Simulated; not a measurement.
**Single-point calculation, with input and output: C**

System: C (8 atoms in the cell).
Method: DFT PBE, scalar-relativistic, plane waves, PAW, no spin polarisation.

The structure derives from an entry of the Crystallography Open Database. It belongs to a series of runs on one base structure; here: atom 1 (C) moved -0.300 A towards its neighbour atom 1 (C) at 2.518 A. Figures and captions count atoms from 1; the log counts them from 0 in places.

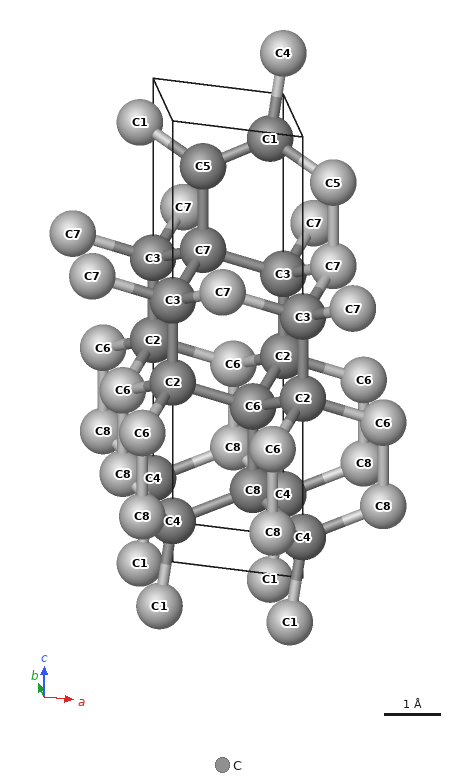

Figure 1. The input geometry (ball-and-stick view of the cell of the calculation, set on other vectors, seen at an oblique angle; neighbours outside the cell are drawn fainter; atoms are numbered from 1 in the order of the input). An atom can appear more than once, as a periodic image. Near neighbours in the periodic cell (some may lie outside the picture): C has 3 C at 1.31 to 1.57 Å; C has 4 C at 1.54 to 1.57 Å.

**Input file**
```yaml
crystal:
  lattice:
    - [2.5180184915, 0.0, 0.0]
    - [-1.2590092457, 2.1806679808, 0.0]
    - [0.0, 0.0, 8.3045881819]
  atoms:
    - { symbol: C, position: [0.1191413014, 0.1191413014, 0.0929681641] }
    - { symbol: C, position: [0.0, 0.0, 0.5929681641] }
    - { symbol: C, position: [0.0, 0.0, 0.4070318359] }
    - { symbol: C, position: [0.0, 0.0, 0.9070318359] }
    - { symbol: C, position: [0.3333333333, 0.6666666667, 0.1555285626] }
    - { symbol: C, position: [0.6666666667, 0.3333333333, 0.6555285626] }
    - { symbol: C, position: [0.3333333333, 0.6666666667, 0.3444714374] }
    - { symbol: C, position: [0.6666666667, 0.3333333333, 0.8444714374] }
basis:
  ecutwfc: 420
kpoints:
  mp_grid: { grid: [12, 12, 4] }
hamiltonian:
  xc: pbe
scf:
  occupations: { method: gaussian, width: 0.05 }
output:
  forces: true
  stress: true
  eigenvalues: true
  write_density: true
  write_potential: true
  elf: true
  volumetric_format: npy
```

Hardware: 2 threads of Intel Xeon @ 2.50GHz (Skylake/Cascade Lake), 189 GiB of memory available, shared host.

Command:
```bash
dft run input.yaml --threads 2 --pin off --max-ram 5120MiB --backend cpu --events-out ev --progress --plain --runs-dir out
```

**Log**
```
Engine: dft, x86_64-unknown-linux-gnu
Pseudopotentials: kind: paw
Pseudopotential: C, paw, valence charge 4, recommended cutoff 420 eV (normal), C.paw
Functional definition: PBE
  parameter kappa = 0.804
  parameter beta = 0.06672455060314922
  exchange = pbe_x(kappa = kappa, mu = beta*pi^2/3)
  correlation = pbe_c(beta = beta)
Crystal: 8 atoms, lattice volume = 45.600 Å³
Basis set: ecut = 420 eV, 909 PW (Γ), exchange–correlation on 36×36×120 points (8 copies of the dense FFT grid, shifted against one another)
Bands: 24, of which v1, the nominal top of the filled ones, is band 16 counted from 1 (15 counted from 0)
Symmetry: 1 space group operations
Space group: P1 (ITA 1), of the structure as read, at distance tolerance 3.6e-5 Å
k-points: 292 of 576 (time reversal used)
Non-local potential: C, projectors of the file, l = 0: 2, l = 1: 2, l = 2: 1
PAW form: soft (Blöchl's): semilocal exchange-correlation on the pseudo side does not see the compensation charge
PAW one-centre angular grid: C, 110 points (default); XC on 64 Gauss nodes
Initial density: superposition of atomic densities (neutral atoms: chi_scale 0, normalization atom), corrected by the library's trained network
Initial wavefunctions: pseudopotential atomic-orbital guess
Functional: x = pbe(κ = 0.804, μ = 0.2195149727645171), c = pbe(β = 0.06672455060314922)
SCF iter   1: F=—  HF=-2004.741914 eV  |F-HF|=—  |Δ(HF+E_count)|=         —  Δρ=4.55e-3  dr2=2.37e-2  ethr=1.77e-3  ⟨swp⟩=6.0  Hψ=33887  notcnv=0  defer=125
preconditioner: auto → none  [insulator: Δε(μ)=0.094 eV  Ē_g=16.700 eV  σ=0.050 eV  W_gap=0.80  n_scr=6 (ndim 8)  ℏωp=31.1 eV  f_vac=0.000  D(μ)=0.05/eV (n_scr^D=0)  ε∞_Penn≈4.5]
SCF iter   2: F=—  HF=-2004.737812 eV  |F-HF|=—  |Δ(HF+E_count)|=   4.10e-3  Δρ=2.13e-3  dr2=2.62e-3  ethr=7.39e-5  ⟨swp⟩=1.5  Hψ=9745  notcnv=0  defer=520
SCF iter   3: F=—  HF=-2004.737617 eV  |F-HF|=—  |Δ(HF+E_count)|=   1.94e-4  Δρ=6.16e-4  dr2=1.23e-4  ethr=8.17e-6  ⟨swp⟩=2.6  Hψ=9651  notcnv=0  defer=520
SCF iter   4: F=—  HF=-2004.737630 eV  |F-HF|=—  |Δ(HF+E_count)|=   1.32e-5  Δρ=1.48e-4  dr2=4.58e-6  ethr=3.84e-7  ⟨swp⟩=2.4  Hψ=9855  notcnv=0  defer=520
SCF iter   5: F=—  HF=-2004.737645 eV  |F-HF|=—  |Δ(HF+E_count)|=   1.50e-5  Δρ=2.88e-5  dr2=4.08e-7  ethr=1.43e-8  ⟨swp⟩=2.0  Hψ=9728  notcnv=0  defer=520
SCF iter   6: F=-2004.737645 eV  HF=-2004.737645 eV  |F-HF|=4.39e-9  |Δ(HF+E_count)|=   4.01e-8  Δρ=6.69e-6  dr2=7.54e-9  ethr=3.13e-10  ⟨swp⟩=14.1  Hψ=47824  notcnv=0
SCF 1 converged in 6 iterations: F = -2004.737645 eV  dr2 = 7.54e-9
  greatest PAW one-centre occupation: 0.666 electrons in one spin orbital (limit 2), on the C atom at site 0 (counted from 0), in its partial waves of l = 0
```

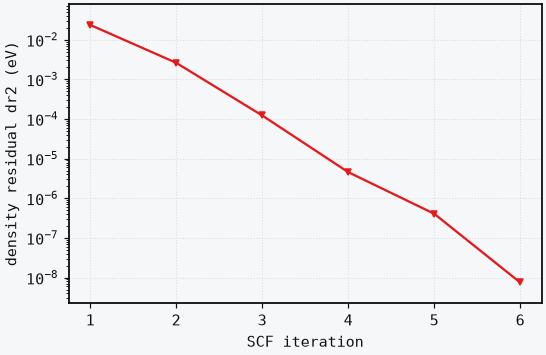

Figure 2. Convergence of the self-consistent field: density residual dr2 against the SCF iteration. The residual falls at every step.

```
SCF converged after 6 iterations
Free energy (F): -2004.737645 eV
Harris-Foulkes:  -2004.737645 eV  (|F-HF|=4.39e-9)
Internal energy: -2004.737589 eV  (E = F + TS)
E sigma→0 (E₀):  -2004.737617 eV
Entropy (-TS):   -0.000057 eV (-0.007 meV/atom)
Fermi energy:    15.909133 eV
--- Per-component energies (eV) ---
  E_band       = 135.749346
  E_kinetic    = 738.780082
  E_local      = -499.641806  (includes V_loc(G=0)·N_el)
  E_nonlocal   = 214.549236
  E_hartree    = 109.597899
  E_xc         = -389.640504
  E_vxc        = -483.689482  (∫ρ·V_xc dr)
  E_paw        = -793.907256  (= ΣΔE_a)
  E_vpaw       = -53.444513  (= ΣTr[D̂ρ^β])
  E_aug_tail   = 0.000070  (compensation charges beyond the density's cutoff)
  E_ewald      = -1384.475309
  E_smearing   = -0.000057  (= −TS)
  E_closure    = -0.000000  (closes the sum)
  Σ components = -2004.737645   (vs F -2004.737645, Δ=0.00e0)
--- Forces (eV/Å), atoms counted from 1 ---
  atom   1  C     -1.84190954   -11.28337348    -3.06783804
  atom   2  C      0.00827128    -0.00200995     0.00500412
  atom   3  C      0.01539263     0.03508634    -0.04805104
  atom   4  C      0.72488287     1.66058907     0.18662565
  atom   5  C      0.79232124     9.37926384     3.04167089
  atom   6  C      0.10014132     0.17219096    -0.04573023
  atom   7  C      0.08355695    -0.00597543    -0.04253406
  atom   8  C      0.11734357     0.04422837    -0.02912958
  max |Σ_I F_I| component: 1.77e-5 eV/Å
--- Stress (GPa, compression-positive) ---
        5.417727       1.221789      -3.825504
        1.221788      15.298834       5.647887
       -3.825502       5.647894       4.613557
  P = ⅓ Tr σ = 8.4434 GPa (84.434 kbar)
--- Band table (eV; the first three rows and the last of 292) ---
  k-point 0: bands = ["-8.2468", "-6.6155", "-6.5180", "-2.6717", "-0.1109", "6.2902", "6.5427", "8.9147", "10.6448", "10.8216", "11.4769", "11.5819", "12.5118", "12.7788", "13.3763", "15.8670", "16.1943", "18.3597", "19.0690", "19.3156", "20.4751", "20.7360", "21.0228", "21.4615"]
  k-point 1: bands = ["-8.1409", "-7.2980", "-5.6427", "-3.3847", "0.7775", "4.3942", "8.1422", "9.2371", "10.6600", "10.7507", "11.4272", "11.7015", "12.4367", "12.5705", "12.9410", "15.7450", "16.2559", "18.7010", "19.3088", "19.3826", "20.1520", "20.7333", "20.8786", "21.4430"]
  k-point 2: bands = ["-7.8343", "-7.8129", "-4.6021", "-4.5016", "2.4016", "2.5273", "8.5123", "10.5668", "10.6864", "10.7464", "10.9597", "11.4011", "12.0156", "12.6134", "12.7129", "15.6497", "16.3021", "19.2036", "19.3150", "19.4691", "20.1338", "20.4190", "20.7238", "21.5121"]
  k-point 291: bands = ["-2.8276", "-2.5588", "-1.2926", "-1.1224", "0.8370", "1.1350", "1.8341", "1.8907", "6.2287", "6.4038", "7.3323", "7.7316", "8.3089", "8.6027", "9.6874", "11.0705", "15.9837", "18.2705", "19.8042", "20.2399", "20.4624", "20.9030", "22.1989", "22.6896"]
```

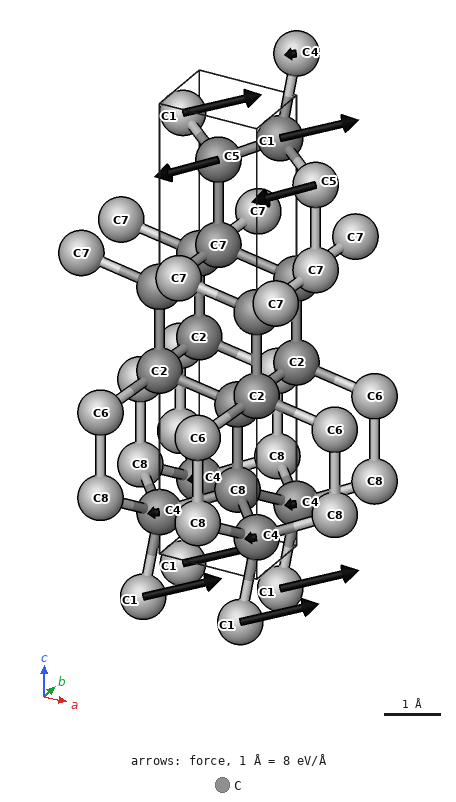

Figure 3. Forces on the atoms as black arrows (ball-and-stick view of the cell of the calculation, set on other vectors, seen slightly off an axis; neighbours outside the cell are drawn fainter; atoms are numbered from 1 in the order of the input); the smallest are left out. The largest act on C1 (11.84 eV/Å); C5 (9.89 eV/Å). The geometry is not a stationary point of this energy.

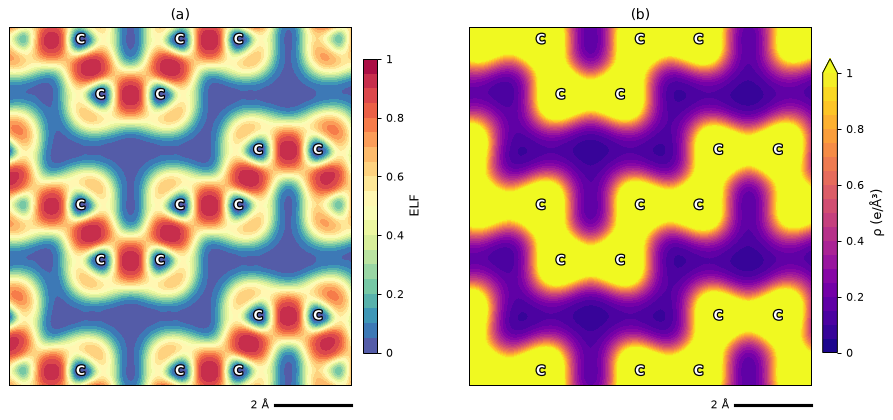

Figure 4. (a) ELF; (b) valence charge density (pseudo) on the (110) plane of the conventional cell. Away from the nuclei the density in this plane falls to 0.07 e/Å³ at its lowest. The plotted fields are those of the smooth pseudo-waves, so they aren't physical inside the PAW spheres.

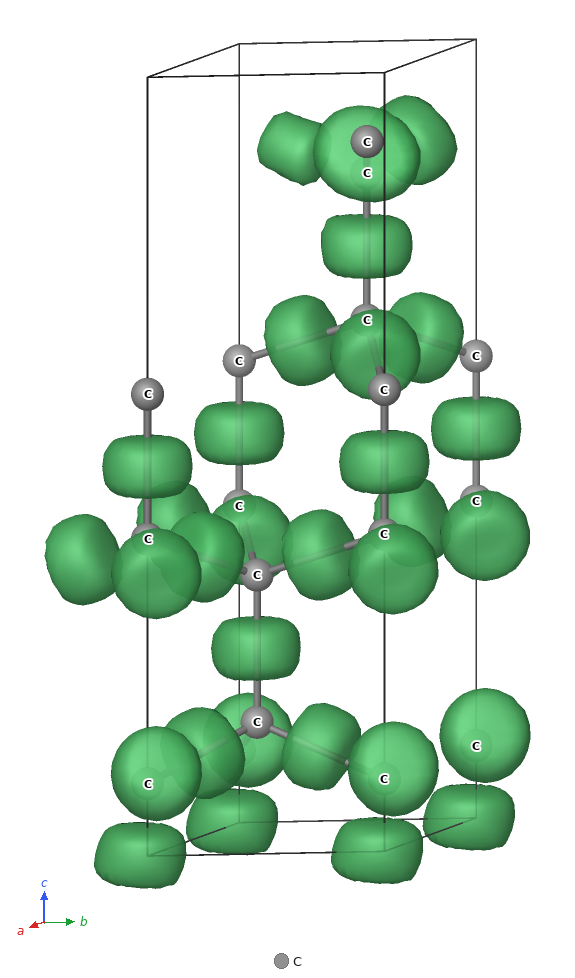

Figure 5. Isosurface of the electron localisation function at 0.75 (green), seen slightly off an axis. Core shells and regions of very low density are left out. Sticks mark near contacts. The outline is the cell set on symmetry axes. Values along some short contacts: C–C (1.31 Å): the ELF peaks at about 0.95 between the atoms (inside overlapping PAW spheres, so only a guide); a multiple bond by its length, whose ELF region spreads away from the axis.

**Key numbers**

| quantity | value |
| --- | --- |
| outcome | converged |
| space group (tolerance 0.01 Å) | P1 (1) |
| electrons treated | 32 |
| free energy | −2004.7376 eV |
| Fermi energy | 15.909 eV |
| gap on the k-point mesh | 0.10 eV |
| pressure | 8.44 GPa |
| largest force (length of the vector) | 11.837 eV/Å |
| wall time | 33 s (CPU time 64 s) |
| peak memory | 0.59 GiB |
